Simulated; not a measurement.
**Al3As3H: single-point calculation (part 2 of 2)**

Continued. System: Al3As3H (slab, 7 atoms in the cell). Method: DFT, PBEsol, plane waves, PAW, spin-polarised; cutoff 420 eV, 9×9×1 k-mesh, tetrahedron_uncorrected, collinear spins. The structure derives from an entry of the Crystallography Open Database.

Geometry of the input (Å; fractional positions):
```
4.0125  0.0000  0.0000
-2.0063  3.4750  0.0000
0.0000  0.0000  26.3715
As 0.0000  0.0000  0.3223
Al 0.3333  0.6667  0.3534
As 0.3333  0.6667  0.4466
Al 0.6667  0.3333  0.4784
As 0.6667  0.3334  0.5703
Al 0.0001  0.0003  0.6045
H  -0.0002  -0.0005  0.6649
```

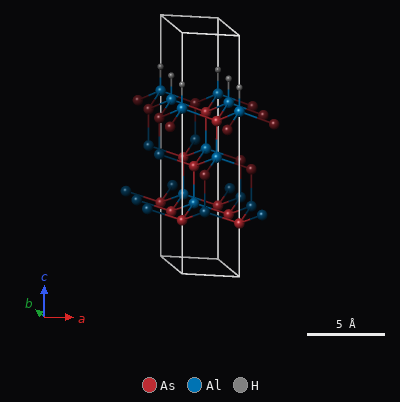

*The input geometry (ball-and-stick view of the 1 × 2 repeat of the cell, with the vacuum cut short, seen slightly off an axis; neighbours outside the cell are drawn fainter). An atom can appear more than once, as a periodic image.*

**What the program printed, continued**
```
SCF iter   1: F=—  HF=-16029.030116 eV  |F-HF|=—  |Δ(HF+E_count)|=         —  Δρ=1.80e-2 (↑1.20e-2 ↓1.80e-2)  dr2=3.15e0  dr2_m=2.24e-1  M=0.150 μB ∫|m|=0.418 μB  β_m=0.30  ethr=3.10e-3  p=-0.000 e·Å  D=-2.43e-7 V/Å  ΔV_dip=0.00 eV  dr2_dipole=1.57e-1  V_vac-E_F(+/−)=7.07/7.07 eV  ⟨swp⟩=7.8  Hψ=8375  notcnv=0
efield: sawtooth ramp at fractional position 0.9736 (placed from the atoms, in the widest stretch of the axis that holds none; the zero of the levels goes with the place), width 0.0400; the density the first Hamiltonian is built on has a dipole p = -0.000 e·Å; the dipole correction subtracts the counter field D = -2.43e-7 V/Å, which shifts the + side's vacuum level by +0.00 eV against the − side's; the planar-averaged density in the ramp window peaks in size at 4.8e-7 e/Å³
preconditioner: auto → none  [metal: no gap  n_scr=58 (ndim 8)  ℏωp=9.7 eV  f_vac=0.548  sad-step TF]
SCF iter   2: F=—  HF=-16029.155885 eV  |F-HF|=—  |Δ(HF+E_count)|=   1.26e-1  Δρ=1.46e-2 (↑8.96e-3 ↓1.46e-2)  dr2=2.05e0  dr2_m=1.51e-1  M=0.200 μB ∫|m|=0.375 μB  β_m=0.30  ethr=3.10e-3  p=-0.000 e·Å  D=-8.86e-7 V/Å  ΔV_dip=0.00 eV  dr2_dipole=1.85e-1  V_vac-E_F(+/−)=7.01/7.01 eV  ⟨swp⟩=1.5  Hψ=2315  notcnv=0  defer=37  κ⁻¹=1.0e0(r=1)
SCF iter   3: F=—  HF=-16030.559082 eV  |F-HF|=—  |Δ(HF+E_count)|=    1.40e0  Δρ=1.03e-2 (↑9.57e-3 ↓1.03e-2)  dr2=2.55e1  dr2_m=1.81e-2  M=0.782 μB ∫|m|=0.790 μB  β_m=0.30  ethr=3.10e-3  p=-0.318 e·Å  D=-1.57e-1 V/Å  ΔV_dip=4.13 eV  dr2_dipole=1.35e1  V_vac-E_F(+/−)=8.20/4.07 eV  ⟨swp⟩=4.1  Hψ=4804  notcnv=0  defer=131  κ⁻¹=3.2e-3(r=2)
SCF iter   4: F=—  HF=-16028.815594 eV  |F-HF|=—  |Δ(HF+E_count)|=    1.74e0  Δρ=7.17e-3 (↑7.17e-3 ↓3.92e-3)  dr2=1.76e-1  dr2_m=8.68e-2  M=0.281 μB ∫|m|=0.373 μB  β_m=0.30  ethr=3.10e-3  p=-0.053 e·Å  D=-2.59e-2 V/Å  ΔV_dip=0.68 eV  dr2_dipole=2.79e-5  V_vac-E_F(+/−)=7.00/6.32 eV  ⟨swp⟩=3.0  Hψ=2633  notcnv=0  defer=128  κ⁻¹=4.6e-4(r=3)
SCF iter   5: F=—  HF=-16028.866413 eV  |F-HF|=—  |Δ(HF+E_count)|=   5.08e-2  Δρ=5.31e-3 (↑5.31e-3 ↓3.45e-3)  dr2=2.02e-1  dr2_m=5.30e-2  M=0.261 μB ∫|m|=0.340 μB  β_m=0.30  ethr=3.20e-4  p=-0.055 e·Å  D=-2.68e-2 V/Å  ΔV_dip=0.71 eV  dr2_dipole=7.02e-2  V_vac-E_F(+/−)=6.83/6.12 eV  ⟨swp⟩=2.8  Hψ=2566  notcnv=0  defer=130  κ⁻¹=1.4e-4(r=4)
SCF iter   6: F=—  HF=-16028.902470 eV  |F-HF|=—  |Δ(HF+E_count)|=   3.61e-2  Δρ=3.95e-3 (↑3.95e-3 ↓3.13e-3)  dr2=7.50e-2  dr2_m=3.71e-2  M=0.392 μB ∫|m|=0.454 μB  β_m=0.30  ethr=3.20e-4  p=-0.041 e·Å  D=-2.00e-2 V/Å  ΔV_dip=0.53 eV  dr2_dipole=2.13e-2  V_vac-E_F(+/−)=6.65/6.12 eV  ⟨swp⟩=2.1  Hψ=1974  notcnv=0  defer=130  κ⁻¹=7.3e-5(r=5)
SCF iter   7: F=—  HF=-16028.933641 eV  |F-HF|=—  |Δ(HF+E_count)|=   3.12e-2  Δρ=2.82e-3 (↑2.62e-3 ↓2.82e-3)  dr2=6.08e-3  dr2_m=2.43e-2  M=0.475 μB ∫|m|=0.525 μB  β_m=0.30  ethr=1.36e-4  p=-0.051 e·Å  D=-2.53e-2 V/Å  ΔV_dip=0.67 eV  dr2_dipole=1.87e-3  V_vac-E_F(+/−)=6.46/5.79 eV  ⟨swp⟩=2.1  Hψ=2129  notcnv=0  defer=130  κ⁻¹=2.7e-5(r=6)
SCF iter   8: F=—  HF=-16028.954110 eV  |F-HF|=—  |Δ(HF+E_count)|=   2.05e-2  Δρ=2.57e-3 (↑2.20e-3 ↓2.57e-3)  dr2=1.23e-2  dr2_m=1.88e-2  M=0.593 μB ∫|m|=0.633 μB  β_m=0.81  ethr=1.11e-5  p=-0.057 e·Å  D=-2.80e-2 V/Å  ΔV_dip=0.74 eV  dr2_dipole=6.07e-3  V_vac-E_F(+/−)=6.43/5.69 eV  ⟨swp⟩=2.3  Hψ=2562  notcnv=0  defer=130
Mixer restart at iter 8: flushing history
spin-set hold released at iteration 8 (site moments contracting): the magnetisation degrees of freedom join the quasi-Newton model from the next iteration; the mixer history was flushed
SCF iter   9: F=—  HF=-16029.022813 eV  |F-HF|=—  |Δ(HF+E_count)|=   6.87e-2  Δρ=1.69e-3 (↑1.69e-3 ↓1.57e-3)  dr2=1.03e0  dr2_m=1.41e-3  M=0.576 μB ∫|m|=0.598 μB  β_m=0.93  ethr=1.11e-5  p=-0.104 e·Å  D=-5.12e-2 V/Å  ΔV_dip=1.35 eV  dr2_dipole=4.49e-1  V_vac-E_F(+/−)=6.81/5.46 eV  ⟨swp⟩=5.0  Hψ=3291  notcnv=0  defer=130  κ⁻¹=1.0e0(r=1)
SCF iter  10: F=—  HF=-16029.001429 eV  |F-HF|=—  |Δ(HF+E_count)|=   2.14e-2  Δρ=2.80e-3 (↑1.41e-3 ↓2.80e-3)  dr2=2.14e-1  dr2_m=1.28e-2  M=0.931 μB ∫|m|=0.950 μB  β_m=0.75  ethr=1.11e-5  p=-0.063 e·Å  D=-3.08e-2 V/Å  ΔV_dip=0.81 eV  dr2_dipole=9.40e-2  V_vac-E_F(+/−)=6.39/5.58 eV  ⟨swp⟩=4.1  Hψ=2978  notcnv=0  defer=130  κ⁻¹=1.3e-3(r=2)
SCF iter  11: F=—  HF=-16029.006514 eV  |F-HF|=—  |Δ(HF+E_count)|=   5.09e-3  Δρ=2.12e-3 (↑1.04e-3 ↓2.12e-3)  dr2=1.30e-1  dr2_m=6.94e-3  M=0.944 μB ∫|m|=0.963 μB  β_m=1.20  ethr=1.11e-5  p=-0.072 e·Å  D=-3.55e-2 V/Å  ΔV_dip=0.94 eV  dr2_dipole=5.69e-2  V_vac-E_F(+/−)=6.43/5.50 eV  ⟨swp⟩=3.0  Hψ=2662  notcnv=0  defer=130  κ⁻¹=5.3e-4(r=3)
SCF iter  12: F=—  HF=-16029.013818 eV  |F-HF|=—  |Δ(HF+E_count)|=   7.30e-3  Δρ=1.14e-3 (↑4.55e-4 ↓1.14e-3)  dr2=8.71e-2  dr2_m=8.66e-4  M=0.972 μB ∫|m|=0.997 μB  β_m=1.20  ethr=1.11e-5  p=-0.086 e·Å  D=-4.22e-2 V/Å  ΔV_dip=1.11 eV  dr2_dipole=3.53e-2  V_vac-E_F(+/−)=6.50/5.38 eV  ⟨swp⟩=3.4  Hψ=2948  notcnv=0  defer=130  κ⁻¹=5.3e-4(r=4)
SCF iter  13: F=—  HF=-16029.009823 eV  |F-HF|=—  |Δ(HF+E_count)|=   4.00e-3  Δρ=3.19e-4 (↑2.93e-4 ↓3.19e-4)  dr2=1.39e-3  dr2_m=1.94e-4  M=0.896 μB ∫|m|=0.922 μB  β_m=1.20  ethr=1.11e-5  p=-0.093 e·Å  D=-4.58e-2 V/Å  ΔV_dip=1.21 eV  dr2_dipole=1.37e-4  V_vac-E_F(+/−)=6.55/5.34 eV  ⟨swp⟩=2.9  Hψ=2253  notcnv=0  defer=130  κ⁻¹=2.1e-4(r=5)
SCF iter  14: F=—  HF=-16029.010224 eV  |F-HF|=—  |Δ(HF+E_count)|=   4.01e-4  Δρ=1.18e-4 (↑1.18e-4 ↓8.87e-5)  dr2=1.65e-3  dr2_m=5.87e-6  M=0.900 μB ∫|m|=0.928 μB  β_m=1.20  ethr=2.54e-6  p=-0.097 e·Å  D=-4.79e-2 V/Å  ΔV_dip=1.26 eV  dr2_dipole=6.85e-4  V_vac-E_F(+/−)=6.57/5.31 eV  ⟨swp⟩=2.5  Hψ=2407  notcnv=0  defer=130  κ⁻¹=3.2e-5(r=6)
SCF iter  15: F=—  HF=-16029.010214 eV  |F-HF|=—  |Δ(HF+E_count)|=   1.01e-5  Δρ=4.33e-5 (↑3.97e-5 ↓4.33e-5)  dr2=2.00e-5  dr2_m=1.96e-7  M=0.911 μB ∫|m|=0.940 μB  β_m=1.20  ethr=2.54e-6  p=-0.097 e·Å  D=-4.78e-2 V/Å  ΔV_dip=1.26 eV  dr2_dipole=3.37e-7  V_vac-E_F(+/−)=6.56/5.30 eV  ⟨swp⟩=2.0  Hψ=1801  notcnv=0  defer=130  κ⁻¹=4.0e-6(r=7)
SCF iter  16: F=—  HF=-16029.010218 eV  |F-HF|=—  |Δ(HF+E_count)|=   4.41e-6  Δρ=2.18e-5 (↑2.18e-5 ↓2.00e-5)  dr2=6.61e-6  dr2_m=1.56e-7  M=0.912 μB ∫|m|=0.940 μB  β_m=1.20  ethr=3.64e-8  p=-0.097 e·Å  D=-4.77e-2 V/Å  ΔV_dip=1.26 eV  dr2_dipole=6.06e-7  V_vac-E_F(+/−)=6.56/5.31 eV  ⟨swp⟩=2.9  Hψ=2631  notcnv=0  defer=130  κ⁻¹=7.5e-7(r=8)
SCF iter  17: F=—  HF=-16029.010230 eV  |F-HF|=—  |Δ(HF+E_count)|=   1.22e-5  Δρ=6.71e-6 (↑6.33e-6 ↓6.71e-6)  dr2=1.97e-6  dr2_m=5.33e-9  M=0.912 μB ∫|m|=0.940 μB  β_m=1.20  ethr=1.20e-8  p=-0.097 e·Å  D=-4.76e-2 V/Å  ΔV_dip=1.26 eV  dr2_dipole=6.82e-7  V_vac-E_F(+/−)=6.56/5.31 eV  ⟨swp⟩=2.4  Hψ=2585  notcnv=0  defer=130  κ⁻¹=1.3e-7(r=8)
SCF iter  18: F=—  HF=-16029.010231 eV  |F-HF|=—  |Δ(HF+E_count)|=   3.82e-7  Δρ=3.19e-6 (↑2.62e-6 ↓3.19e-6)  dr2=4.67e-7  dr2_m=3.53e-9  M=0.911 μB ∫|m|=0.940 μB  β_m=1.20  ethr=3.57e-9  p=-0.097 e·Å  D=-4.76e-2 V/Å  ΔV_dip=1.26 eV  dr2_dipole=1.55e-7  V_vac-E_F(+/−)=6.56/5.31 eV  ⟨swp⟩=2.0  Hψ=1862  notcnv=0  defer=130  κ⁻¹=2.7e-7(r=8)
SCF iter  19: F=—  HF=-16029.010231 eV  |F-HF|=—  |Δ(HF+E_count)|=   5.52e-8  Δρ=1.56e-6 (↑1.22e-6 ↓1.56e-6)  dr2=2.15e-7  dr2_m=1.61e-9  M=0.911 μB ∫|m|=0.940 μB  β_m=1.20  ethr=8.49e-10  p=-0.097 e·Å  D=-4.76e-2 V/Å  ΔV_dip=1.26 eV  dr2_dipole=8.83e-8  V_vac-E_F(+/−)=6.56/5.31 eV  ⟨swp⟩=2.2  Hψ=1926  notcnv=0  defer=130  κ⁻¹=1.1e-7(r=8)
SCF iter  20: F=-16029.010231 eV  HF=-16029.010231 eV  |F-HF|=1.73e-9  |Δ(HF+E_count)|=   8.98e-9  Δρ=4.05e-7 (↑3.63e-7 ↓4.05e-7)  dr2=3.68e-9  dr2_m=5.57e-11  M=0.911 μB ∫|m|=0.940 μB  ethr=1.82e-11  p=-0.097 e·Å  D=-4.76e-2 V/Å  ΔV_dip=1.26 eV  dr2_dipole=8.84e-10  V_vac-E_F(+/−)=6.56/5.31 eV  ⟨swp⟩=9.2  Hψ=7834  notcnv=0
SCF 1 converged in 20 iterations: F = -16029.010231 eV  dr2 = 3.68e-9
  greatest PAW one-centre occupation: 0.999 electrons in one spin orbital (limit 2), on the As atom at site 0 (counted from 0), in its partial waves of l = 2
```

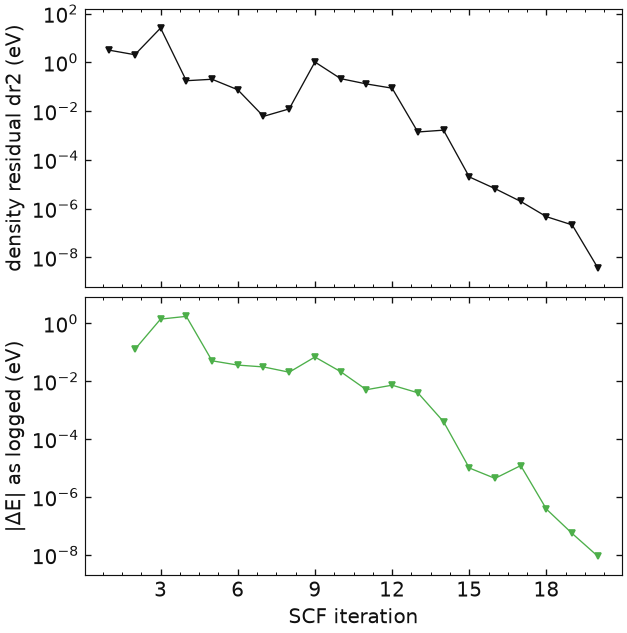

*Convergence of the self-consistent field: density residual dr2 and size of the energy change against the SCF iteration.*

The residual falls unevenly and jumps up by a factor of two or more 3 times on the way down.

```
this state was not tested for a lower state beside it, because the mixer in use, unlike msr1, does not test its closes by its own steps (another_mixer; see scf.mixing.algorithm and scf.lower_state_search)
SCF converged after 20 iterations
Magnetization: 0.9112 μB (27.9556 up, 27.0444 down)
Absolute magnetization: 0.9344 μB (∫|ρ↑−ρ↓|, with the PAW one-centre terms)
Spin contamination: 0.0176 ħ² per cell (⟨S²⟩ above its minimum at these occupations)
Per-site moments (μB) at R_I (Å): [(0.24954110569222987, 1.0135835975597631), (0.01678751257442956, 1.0135835967273152), (0.0852660761625977, 1.0135835967273152), (0.01131290343084622, 1.000205484589683), (0.03504033903457339, 1.000205484589683), (0.0007658393941038455, 0.6572098697126154), (0.01277110909133209, 0.6572098697126154)]
Free energy (F): -16029.010231 eV
Harris-Foulkes:  -16029.010231 eV  (|F-HF|=1.73e-9)
Internal energy: -16029.010103 eV  (E = F + TS)
E sigma→0 (E₀):  -16029.010231 eV
Entropy (-TS):   -0.000128 eV (-0.018 meV/atom)
Fermi energy:    -1.457207 eV
Dipole field:    D = -0.047573 V/Å  (p = -0.096673 e·Å, saw-weighted, corrected)
Work function:   Φ+ = 6.5628 eV   Φ− = 5.3083 eV
Levels:          The Fermi level and band energies are counted from a zero that moves with the ramp; work functions are not
--- Per-component energies (eV) ---
  E_band       = -1219.336271
  E_kinetic    = 389.983950
  E_local      = -40803.776214  (includes V_loc(G=0)·N_el)
  E_nonlocal   = -1971.600473
  E_hartree    = 20410.718412
  E_xc         = -360.340275
  E_vxc        = -333.125980  (∫ρ·V_xc dr)
  E_paw        = -6744.581982  (= ΣΔE_a)
  E_vpaw       = 680.364525  (= ΣTr[D̂ρ^β])
  E_aug_tail   = -0.001115  (compensation charges beyond the density's cutoff)
  E_efield     = 0.002299  (sawtooth field / dipole correction)
  E_vefield    = -2.614877  (∫n·V_field dr)
  E_ewald      = 13047.628591
  E_core_change = 2.956703  (= ΣΔE_core)
  E_smearing   = -0.000128  (= −TS)
  E_closure    = -0.000000  (closes the sum)
  Σ components = -16029.010231   (vs F -16029.010231, Δ=0.00e0)
--- Forces (eV/Å), atoms counted from 1 ---
  atom   1  As     0.00000000     0.00009314     0.39175566
  atom   2  Al     0.00000000     0.00004987    -0.49175597
  atom   3  As     0.00000000    -0.00060418     0.11310130
  atom   4  Al     0.00000000     0.00058525     0.00456828
  atom   5  As     0.00000000     0.00215866     0.01418020
  atom   6  Al     0.00000000    -0.00385334    -0.03719520
  atom   7  H      0.00000000     0.00157070     0.00533331
  max |Σ_I F_I| component: 1.24e-5 eV/Å
--- Band table (eV; the first three rows and the last of 50) ---
  k-point 0 ↑: bands = ["-36.0776", "-36.0589", "-36.0588", "-36.0262", "-36.0262", "-36.0049", "-35.9716", "-35.9716", "-35.8715", "-35.8715", "-35.6032", "-35.5926", "-35.5925", "-35.5764", "-35.5764", "-13.1319", "-12.4131", "-11.9876", "-6.4310", "-5.0110", "-3.1188", "-2.1490", "-2.1490", "-1.6457", "-1.6369", "-1.6365", "-1.3301", "-1.3283", "0.8560", "1.0921", "1.5396", "3.1566", "3.1568", "3.3570", "3.4156"]
  k-point 1 ↑: bands = ["-36.0775", "-36.0589", "-36.0588", "-36.0262", "-36.0260", "-36.0049", "-35.9716", "-35.9716", "-35.8715", "-35.8713", "-35.6032", "-35.5926", "-35.5925", "-35.5764", "-35.5762", "-13.0293", "-12.3177", "-11.9065", "-6.3586", "-5.0046", "-3.3682", "-2.8160", "-2.4366", "-2.3666", "-2.0011", "-1.7983", "-1.6154", "-1.4568", "1.5355", "1.7768", "2.2031", "2.8160", "3.2100", "3.3783", "3.4519"]
  k-point 2 ↑: bands = ["-36.0773", "-36.0591", "-36.0589", "-36.0262", "-36.0256", "-36.0046", "-35.9718", "-35.9716", "-35.8715", "-35.8709", "-35.6029", "-35.5928", "-35.5925", "-35.5764", "-35.5758", "-12.7381", "-12.0522", "-11.6898", "-6.2249", "-5.1888", "-4.4091", "-3.8930", "-3.2255", "-2.7940", "-2.5010", "-2.1623", "-1.7770", "-1.7613", "1.4479", "1.8211", "2.1802", "2.8766", "3.8426", "3.8465", "3.8768"]
  k-point 24 ↓: bands = ["-36.0469", "-36.0354", "-36.0352", "-36.0173", "-36.0165", "-35.9116", "-35.8978", "-35.8976", "-35.8526", "-35.8518", "-35.5911", "-35.5838", "-35.5835", "-35.5711", "-35.5704", "-11.9647", "-11.3445", "-11.0596", "-6.2993", "-5.8900", "-5.6008", "-4.1894", "-3.9515", "-3.4909", "-3.2403", "-3.0082", "-2.3422", "-1.3838", "2.0903", "2.2613", "3.1518", "3.2516", "3.7475", "3.9622", "4.2880"]
```

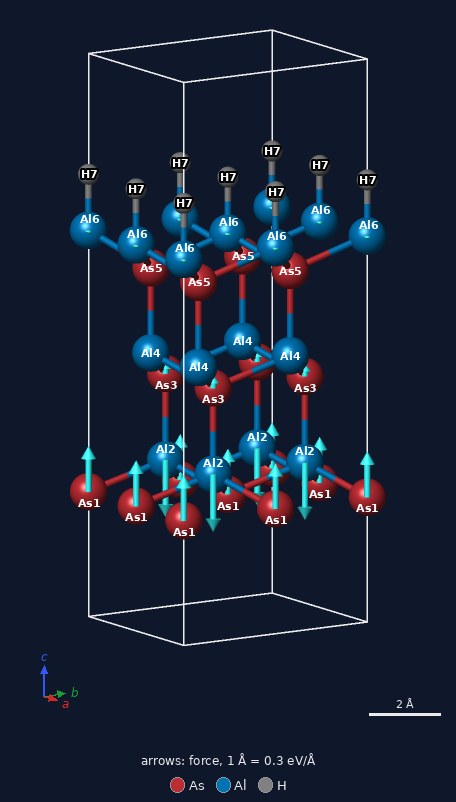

*Forces on the atoms as teal arrows (ball-and-stick view of the 2 × 2 repeat of the cell, with the vacuum cut short, seen slightly off an axis; atoms are numbered from 1 in the order of the input); the smallest are left out.*

The largest act on Al2 (0.49 eV/Å); As1 (0.39 eV/Å). The geometry is not a stationary point of this energy.

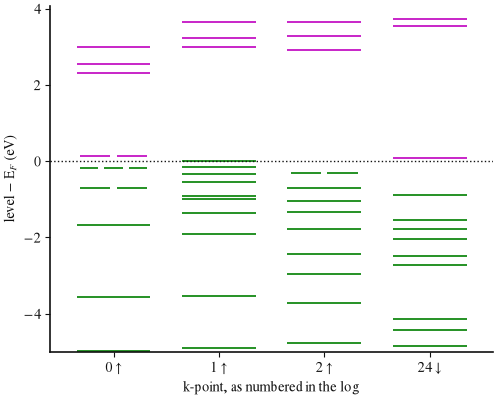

*Kohn–Sham levels near the Fermi level (dotted) at the few k-points that the log prints; levels within 0.02 eV of each other stand side by side.*

The system is metallic on the full mesh.

**Key numbers**

| quantity | value |
| --- | --- |
| outcome | converged |
| electrons treated | 55 |
| free energy | −16029.0102 eV |
| Fermi energy | −1.457 eV |
| gap on the k-point mesh | none (metallic) |
| net moment of the cell | 0.91 μB |
| integrated absolute moment | 0.93 μB |
| largest force (length of the vector) | 0.492 eV/Å |
| wall time | 41 s (CPU time 81 s) |
| peak memory | 0.88 GiB |

**Notes**

Settings noted for this run: scf.occupations.width removed; scf.occupations.method set to tetrahedron_uncorrected (from gaussian); scf.convergence.dr2_threshold set to 1e-08. The program warns: no lower state was ruled out.

Hardware: 2 threads of Intel Xeon Platinum 8259CL (Skylake/Cascade Lake). The host was shared, and the program was a development build.
